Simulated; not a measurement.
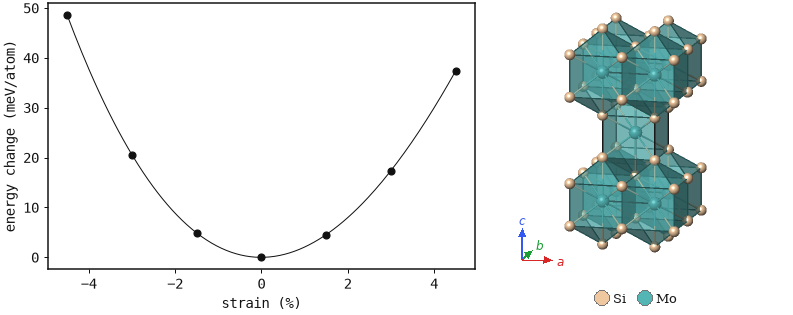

Plotted: energy change against strain for Si₂Mo, space group I4/mmm (No. 139). The cell is drawn beside the plot.

The given structure:
```
CELL_PARAMETERS angstrom
3.20175 0.00000 0.00000
0.00000 3.20175 0.00000
0.00000 0.00000 7.81867
ATOMIC_POSITIONS crystal
Si 0.00000 0.00000 0.33529
Si 0.50000 0.50000 0.16471
Si 0.50000 0.50000 0.83529
Si 0.00000 0.00000 0.66471
Mo 0.00000 0.00000 0.00000
Mo 0.50000 0.50000 0.50000
```

How it was computed, with an electronic-structure code: energy, stress and cell of a relaxed crystal along a series of strains, atoms and what the cell freedom names relaxed within the symmetry; plane waves with PAW datasets, Γ-centred k mesh; energies extrapolated to zero smearing. Level: r2SCAN, no spin polarisation.

- wave cutoff: 500 eV
- k mesh: 12×12×6
- occupations: Gaussian
- smearing width: 0.1 eV
- strain kind: uniaxial along c
- cell freedom: lengths a and b free, angles held

Q: Is the starting structure at a minimum along this coordinate?

A: Yes: the energy rises on both sides of the starting structure, which is therefore a minimum along this path.

Q: Is there a gap?

A: No, the levels on the k mesh show a metal at every point.

Wall times with 6 atoms in the input: r2SCAN single point, 52 s on one thread of Intel Xeon at 2.5 GHz (Skylake/Cascade Lake); r2SCAN cell relaxation (6 runs), 1.7 to 2.3 min each on one thread of Arm Neoverse V2. This isn't a like-for-like benchmark. The hosts were shared with other jobs. The program was a development build.
